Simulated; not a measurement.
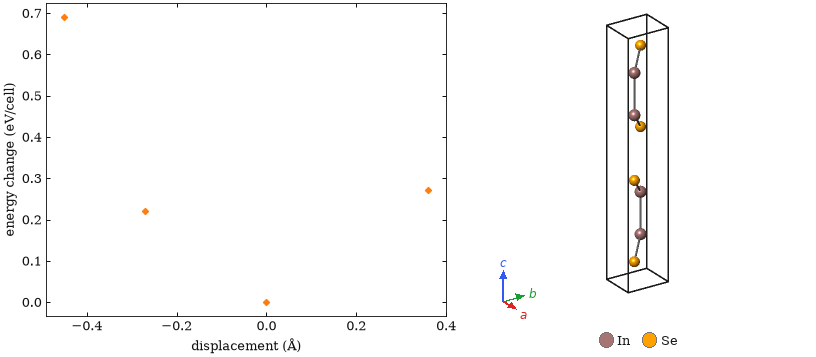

The plot gives the computed energy change against displacement for InSe, space group P6_3/mmc (No. 194). The cell is drawn beside the plot.

Starting cell:
```yaml
crystal:
  lattice:
    - [4.03177, 0.00000, 0.00000]
    - [-2.01589, 3.49162, 0.00000]
    - [0.00000, 0.00000, 16.76237]
  atoms:
    - { symbol: In, position: [0.33333, 0.66667, 0.16666] }
    - { symbol: In, position: [0.66667, 0.33333, 0.66666] }
    - { symbol: In, position: [0.33333, 0.66667, 0.33334] }
    - { symbol: In, position: [0.66667, 0.33333, 0.83334] }
    - { symbol: Se, position: [0.33333, 0.66667, 0.58987] }
    - { symbol: Se, position: [0.66667, 0.33333, 0.08987] }
    - { symbol: Se, position: [0.33333, 0.66667, 0.91013] }
    - { symbol: Se, position: [0.66667, 0.33333, 0.41013] }
```

Method: one atom of a crystal moved along a line, all else fixed, by plane-wave density functional theory with PAW datasets, free energies less that of the undisturbed cell; scalar-relativistic. Level: PBE with D3(BJ), no spin polarisation.

| setting | value |
| --- | --- |
| wave cutoff | 420 eV |
| k mesh | 12×12×2 |
| occupations | Gaussian |
| smearing width | 0.03 eV |
| k shift | (0, 0, 0) (mesh steps) |
| start | relaxed |
| moved atom | 5 |
| direction | (0.7071, 0.7071, 0) (Cartesian unit vector) |

**Is the starting structure at a minimum along this coordinate?**

Yes: the energy rises on both sides of the starting structure, which is therefore a minimum along this path.

The computed values:

```json
{"displacement (Å)": "-0.45", "energy change (eV/cell)": "0.6906"}
{"displacement (Å)": "-0.27", "energy change (eV/cell)": "0.2203"}
{"displacement (Å)": "0.00", "energy change (eV/cell)": "0.0000"}
{"displacement (Å)": "0.36", "energy change (eV/cell)": "0.2706"}
```

Run times: 4 of the runs behind this (PBE+D3(BJ) single point; inputs of 8 atoms) needed 18 s to 3.1 min of wall time each, on 2 threads of AMD EPYC 7R43 (Zen 3). Launch command: `dft run input.yaml --threads 2 --pin off --max-ram 5120MiB --backend cpu --events-out ev --progress --plain --runs-dir out`. The hosts were shared with other jobs. The program was a development build.
